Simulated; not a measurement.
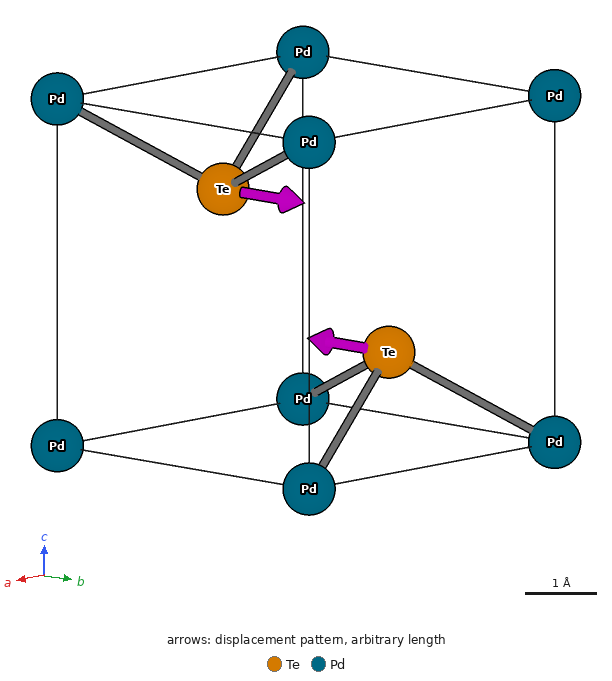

The lowest optical mode of a crystal of Te2Pd, space group P-3m1 (No. 164), at the zone centre. Displacements are drawn as purple arrows; their common scale and sign are arbitrary. Style: ball-and-stick. Shown: the cell of the calculation, from a free direction.

These are results of DFT PBE, scalar-relativistic, plane waves, PAW, not measurements. Settings: plane-wave cutoff 420 eV; k-point mesh 12 × 12 × 10; occupations fermi dirac; smearing width 0.15 eV; no spin polarisation.

The frequencies depend somewhat on the k-mesh and the smearing.

**Is the structure stable against all modes at this point?**

Yes: this softest mode has a real frequency, and so have all others here. That speaks for this wave vector alone: the rest of the zone isn't judged here. This is the E_g mode (doubly degenerate; one member of the set is drawn) at 72 cm⁻¹, the lowest optical level, Raman-active by symmetry. The Pd atoms stay at rest; atoms of one kind move against one another, with no net shift of their sublattice.

Limits of the set-up: without a dispersion correction the spacing of layers or molecules that only dispersion holds together is unreliable.

Time and hardware: the PBE phonon run behind this took 23 min of wall time on one thread of AMD EPYC 7R43 (Zen 3), with a peak memory of 1.8 GiB. Command: `dft run input.yaml --threads 1 --pin off --max-ram 2560MiB --backend cpu --events-out ev --progress --plain --runs-dir out`. The host was shared, so the time is rough. The program was a development build.
